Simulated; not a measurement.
## Run report: Pt₂₃WTe₃₆, geometry relaxation (part 4 of 4)

Pt₂₃WTe₃₆ (defect cell, 60 atoms in the cell); DFT PBE, scalar-relativistic, plane waves, PAW, spin-polarised; cutoff 420 eV, 2×1×1 k-mesh, Gaussian smearing of 0.05 eV, collinear spins. The structure derives from an entry of the Crystallography Open Database.

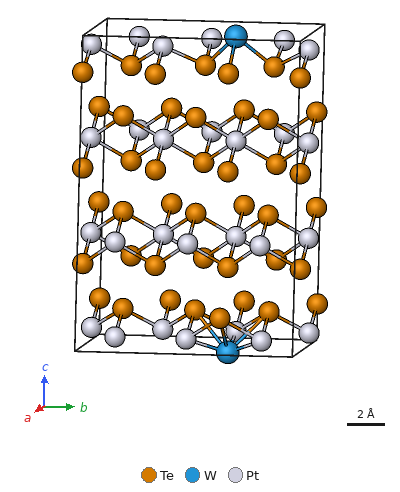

The geometry at step 9 of the log (ball-and-stick view of the cell of the calculation, seen slightly off an axis).

**Results in brief**

| quantity | value |
| --- | --- |
| outcome | converged |
| electrons treated | 1004 |
| free energy | −549712.3522 eV |
| Fermi energy | 14.188 eV |
| net moment of the cell | 0.00 μB |
| integrated absolute moment | 0.00 μB |
| final volume | 1412.42 Å³ |
| largest force (length of the vector) at the end | 0.026 eV/Å |
| hardware | 8 threads of Intel Xeon @ 2.50GHz (Skylake/Cascade Lake), 32 GiB of memory available, shared host |
| wall time | 8.1 min (CPU time 61 min) |
| peak memory | 11 GiB |

Warnings of the run: starting moments were lost or changed. Spin–orbit coupling is left out, which matters for Pt and W. The k-point mesh may be coarse for a cell of this size, so the results may not be converged.
